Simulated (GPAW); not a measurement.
# Cd (P-1) in GPAW: band structure with RPBE+D4

Aim: the band structure of Cd with RPBE+D4.

All numbers are computed with GPAW 26.7.0; they aren't measurements. Logs are shortened: lines on timing, memory, paths and dates and some standing lists are left out, and cuts for length are marked. The log counts tension as positive stress, the text compression.

## 1. The cell of the first run

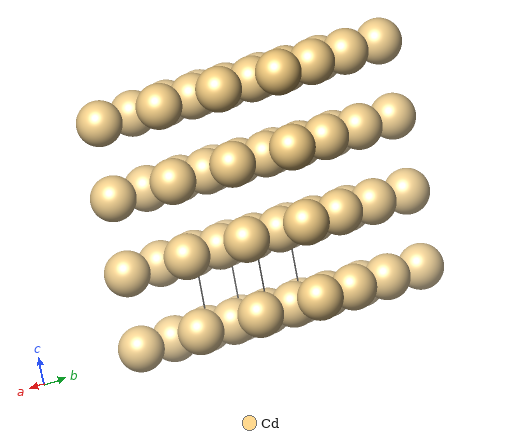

The structure, seen slightly off an axis (cadmium orange).

This isn't the form of Cd at room conditions, which is hcp.

## 2. Band structure, RPBE+D4 (cell strained at random at fixed volume)

Input file run.py:

```python
from ase import Atoms
from ase.calculators.mixing import SumCalculator
from ase.dft.bandgap import bandgap
from ase.io import write
from ase.units import GPa
from dftd4.ase import DFTD4
from gpaw import GPAW, PW

atoms = Atoms(['Cd'],
              cell=[[1.68375, 0.971073, 2.442349],
                    [-1.62134, 0.961202, 2.405117],
                    [0.022656, -1.793893, 2.37128]],
              scaled_positions=[[0.00566, -0.000247, -0.003336]],
              pbc=True)

calc = GPAW(mode=PW(600),
            xc='RPBE',
            kpts={'size': (10, 10, 10), 'gamma': True},
            occupations={'name': 'fermi-dirac', 'width': 0.1},
            nbands=13,
            convergence={'density': 1e-05, 'energy': 1e-05},
            maxiter=150,
            txt='gpaw.txt')
atoms.calc = SumCalculator([calc, DFTD4(method='rpbe')])
energy = atoms.get_potential_energy()
forces = atoms.get_forces()
stress = atoms.get_stress()
calc.write('gs.gpw')
write('result.traj', atoms)
print(f'Energy: {energy:.6f} eV')
print('Forces (eV/A):')
print(forces.round(4))
print('Stress (GPa):', (stress / GPa).round(3))
print('Fermi level:', round(calc.get_fermi_level(), 4), 'eV')
print(f'Gap: {bandgap(calc)[0]:.4f} eV, direct: {bandgap(calc, direct=True)[0]:.4f} eV')

path = atoms.cell.bandpath('XGY,LGZ,NGM,RG', npoints=100, eps=1e-4)
bs_calc = calc.fixed_density(kpts=path, symmetry='off', nbands=21,
                             convergence={'bands': 'CBM+6.0', 'eigenstates': 1e-6}, txt='bands.txt')
bs = bs_calc.band_structure()
bs.write('bs.json')
print(f'Gap on the path: {bandgap(bs_calc)[0]:.4f} eV')
```

Potentials or basis: the program's PAW data sets (release 1.2.1) made for this functional, pw.

Started as:

```
$ OMP_NUM_THREADS=1 python run.py
```

gpaw.txt:

```text
__  _  _
 | _ |_)|_||  |
 |__||  | ||/\| - 26.7.0

Input parameters:
  mode=PW(ecut=600.0),
  convergence={'density': 1e-05, 'energy': 1e-05},
  kpts=MonkhorstPack(size=(10, 10, 10), gamma=True),
  maxiter=150,
  nbands=13,
  occupations=Occupations(name='fermi-dirac', width=0.1),
  xc=XC(name='RPBE')

Diagonalizing LCAO Hamiltonian
Converting LCAO to pw mode

       Cd

Atoms  # Å, Bohr magnetons
|   | symbol |        x |        y |        z |    initial magnetic moments |
|---|--------|----------|----------|----------|-----------------------------|
| 0 |     Cd | 0.009855 | 0.011243 | 0.005319 | ( 0.0000,  0.0000,  0.0000) |

Unit cell  # Å
| periodic |         x |         y |        z |  lengths |    angles |
|----------|-----------|-----------|----------|----------|-----------|
|      yes |  1.683750 |  0.971073 | 2.442349 | 3.121388 | 64.286356 |
|      yes | -1.621340 |  0.961202 | 2.405117 | 3.055690 | 63.869712 |
|      yes |  0.022656 | -1.793893 | 2.371280 | 2.973472 | 64.690272 |

Number of symmetries: 1
Symmetry operations  # r_c * U_cc + t_c -> r_c
|   | kind |            matrix            |
|---|------|------------------------------|
| 0 |  E   |  1, 0, 0,  0, 1, 0,  0, 0, 1 |

BZ-sampling:
  Number of BZ points: 1000
  Number of IBZ points: 504

  Monkhorst-Pack size: [10, 10, 10]
  Monkhorst-Pack shift: [0.05, 0.05, 0.05]

K-points  # in reciprocal-cell coordinates
|     |                                coordinates |     weight |
|-----|--------------------------------------------|------------|
|   0 | (  0.00000000,   0.00000000,   0.00000000) | 0.00100000 |
|   1 | (  0.00000000,   0.00000000,   0.10000000) | 0.00200000 |
|   2 | (  0.00000000,   0.00000000,   0.20000000) | 0.00200000 |
|   3 | (  0.00000000,   0.00000000,   0.30000000) | 0.00200000 |
|   4 | (  0.00000000,   0.00000000,   0.40000000) | 0.00200000 |
|   5 | (  0.00000000,   0.00000000,   0.50000000) | 0.00100000 |
|   6 | (  0.00000000,   0.10000000,  -0.40000000) | 0.00200000 |
|   7 | (  0.00000000,   0.10000000,  -0.30000000) | 0.00200000 |
|   8 | (  0.00000000,   0.10000000,  -0.20000000) | 0.00200000 |
|   9 | (  0.00000000,   0.10000000,  -0.10000000) | 0.00200000 |
| ... |                                            |            |
| 503 | (  0.50000000,   0.50000000,   0.50000000) | 0.00100000 |

Plane wave coefficients: 752
Cutoff: 600.0 eV

Spin-components: 1 (collinear spins)
Bands:           13
Projectors:      6
Spin-degeneracy: 2
Datatype:        complex128

Parallelization:
  kpt:    1
  domain: 1
  band:   1

Density:
  Valence electrons: 12.0
  Components: 1
  Grid points: [18 18 18]
  Charge: 0.0  # |e|

Potential:
  Grid points: [18 18 18]

species:
  Cd:
    name:    Cadmium
    Z:       48.0
    valence: 12
    core:    36
    charge:  0.0  # [|e|]
    compensation charges:
      type: gauss
      rc: 0.38  # [Å]
      lmax: 2
    cutoffs:
      filter: 2.12  # [Å]
      core: 2.62  # [Å]
    projectors
    | kind |    occ | energy [eV] | rcut [Å] |
    |------|--------|-------------|----------|
    |   5s |  2.000 |      -5.542 |    1.191 |
    |   5p |  0.000 |      -1.167 |    1.228 |
    |   4d | 10.000 |     -11.705 |    1.164 |
    |    s |        |      21.670 |    1.191 |
    |    p |        |      26.044 |    1.228 |
    |    d |        |      15.507 |    1.164 |

    Using partial waves for Cd as LCAO basis

Reference energy: -152181.746734  # eV

eigensolver:
  PPCG
  Converge bands: occupied
  niter=2

density mixing:
  MSR1-Mixer
  Pratt-step length: 0.05
  Maximum mixing coefficient: 0.75
  Old densities: 10
  SVD Regularization: 0.005
  Good broyden scale: 1.0
  Trust region scale: 1.0
  Backstep threshold: 4.0
  History deletion threshold: 6.0
  Fourier metric: weight=20.0, sigma=0.015

occupation numbers:
  Fermi-Dirac:
    width: 0.1000  # eV

poisson solver:
  ecut: 4800.0  # eV

xc functional:
  name: RPBE with 2 nearest neighbor stencil

convergence criteria:
- Maximum integral of absolute [dens]ity change: 1e-05 electrons / valence electron
- Maximum [total energy] change in last 3 cyles: 1e-05 eV / valence electron
- Maximum integral of absolute [eigenst]ate change: 4e-08 eV^2 / valence electron
maximum number of iterations: 150

SCF iterations
|iter     | |      energy | eigst |  dens |
|---------|-|-------------|-------|-------|
|iter:   1| |   -0.549966 | -0.62 |       |
|iter:   2| |   -0.543495 | -2.68 | -1.43 |
|iter:   3| |   -0.518317 | -2.34 | -1.46 |
|iter:   4| |   -0.518819 | -3.78 | -1.94 |
|iter:   5| |   -0.518832 | -4.12 | -2.43 |
|iter:   6| |   -0.518834c| -7.05 | -3.78 |
|iter:   7| |   -0.518835c| -7.43c| -4.15 |
|iter:   8| |   -0.518835c| -8.55c| -5.38c|

Converged in 8 steps
Energy contributions relative to reference atoms: (reference = -152181.746734)

Energy contributions:
  Kinetic:           7.092143
  Coulomb:          -5.451986
  Zero:              0.118418
  External:          0.000000
  Xc:               -2.271425
  Entropy:          -0.011969
  Spinorbit:         0.000000
  ----------------------------
  Free energy:      -0.524819
  Extrapolated:     -0.518835

dipole moment: (-10.746627, -5.850830, 7.767678)  # |e|*Ang

Fermi level: 7.563
Eigenvalues  # (at kpt = [0.000, 0.000, 0.000])
| band index |      eig [eV] | occ [0-2] |
|------------|---------------|-----------|
|          0 |        -1.714 |     2.000 |
|          1 |        -1.694 |     2.000 |
|          2 |        -1.347 |     2.000 |
|          3 |        -1.094 |     2.000 |
|          4 |        -1.055 |     2.000 |
|          5 |        -1.026 |     2.000 |
|          6 |        19.899 |     0.000 |
|          7 |        20.770 |     0.000 |
|          8 |        22.332 |     0.000 |
|          9 |        24.204 |     0.000 |
|         10 |        25.096 |     0.000 |
|         11 |        25.157 |     0.000 |
|         12 |        26.563 |     0.000 |

No gap
No difference between direct/indirect transitions

Forces  # eV/Ang
|        x |        y |        z |
|----------|----------|----------|
| -0.00000 | -0.00000 | -0.00000 |  # Cd   0

Stress tensor  # eV/Ang^3
|         x |         y |         z |
|-----------|-----------|-----------|
| -0.026630 | -0.000343 |  0.002217 |
| -0.000343 | -0.022582 |  0.005451 |
|  0.002217 |  0.005451 | -0.032191 |

# Writing to gs.gpw (mode='')
```

Wall time 1.7 min (1 thread of Arm Neoverse V1, shared host); peak memory 0.31 GiB.

What came out:

- Free energy: -1.3080 eV
- Pressure: -0.8 GPa
- Band gap along the path: none (metal or under the smearing width)
- Dispersion energy per atom: -0.783 eV

Levels at the corners of the path, in eV from the Fermi level:
```
point  band 3  band 4  band 5  band 6  band 7  band 8
    X   -8.88   -8.41   -8.21   -2.48   -1.70   11.66
    Γ   -8.91   -8.66   -8.62   -8.59   12.34   13.21
    Y   -8.88   -8.39   -8.24   -2.60   -2.02   12.21
    L   -8.31   -8.20   -8.14   -0.85    1.33    5.21
    Γ   -8.91   -8.66   -8.62   -8.59   12.34   13.21
    Z   -8.89   -8.40   -8.17   -2.23   -1.08   11.37
    N   -8.38   -8.21   -8.08   -0.61    1.77    6.09
    Γ   -8.91   -8.66   -8.62   -8.59   12.34   13.21
    M   -8.36   -8.22   -8.09   -0.82    1.43    5.96
    R   -9.06   -8.26   -8.13   -1.73    0.01   10.87
    Γ   -8.91   -8.66   -8.62   -8.59   12.34   13.21
```

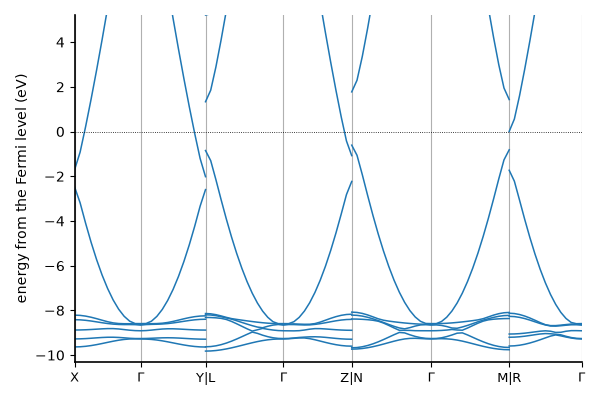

Bands along the path.
